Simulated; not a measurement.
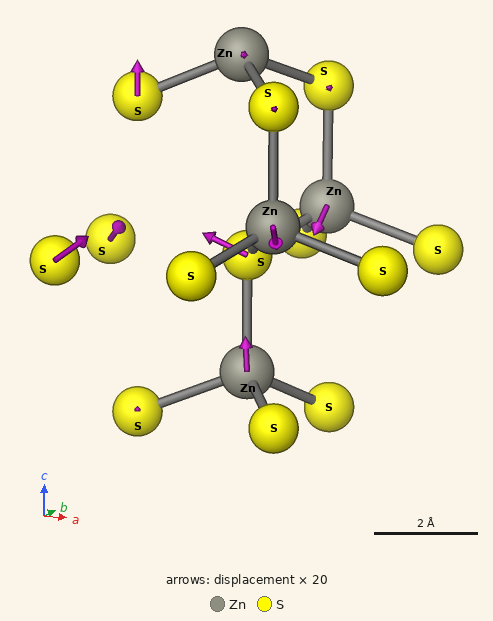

This is a relaxation of a defect cell of composition Zn35S36 (cell charge −2) (coarse preliminary run). The starting structure is drawn; purple arrows show the displacements, magnified 20 times.

The picture is a ball-and-stick view of the atoms within 4.2 Å of the atom that moves most (axes of the cell of the calculation), seen slightly off an axis.

Case: Zn vacancy (site b), charge -2, atoms relaxed at the host's cell.

Computed with DFT PBE, scalar-relativistic, plane waves, PAW. Set-up: plane-wave cutoff 420 eV; k-point mesh 1 × 1 × 1; occupations gaussian; smearing width 0.01 eV; collinear spin; atoms relaxed in a fixed cell; force threshold 0.025 eV/Å; at most 45 steps.

Q: What happened in the run?

A: The largest moves, 0.050 Å, are those of S atoms. By element the largest moves are S 0.050 Å, Zn 0.040 Å. The cell stays as it was. Among the contacts that change: S–Zn 2.364 → 2.385 Å, S–Zn 2.299 → 2.278 Å, S–Zn 2.382 → 2.396 Å, S–Zn 2.378 → 2.373 Å. Bond angles that change, for instance: S–Zn–S 110.2° → 112.8°. After 2 accepted moves (3 points after the start) the energy has fallen by 54.0 meV per cell of the calculation. Largest force component: 0.23 eV/Å at the start, 0.019 eV/Å at the end. 1 step only repeated the SCF at the same geometry. The program noted that the starting moments weren't kept.

Limits of the set-up: the cell is charged, on a uniform background, and energies carry no finite-size correction.

Cost: the PBE relaxation behind this (71 atoms in its input) took 2.4 min (wall time) on 4 threads of Arm Neoverse V2, with a peak memory of 3.1 GiB. Command: `dft run input.yaml --threads 4 --pin off --max-ram 8192MiB --backend cpu --events-out ev --progress --plain --runs-dir out`. The machine was shared, so the time is rough. The program was a development build.
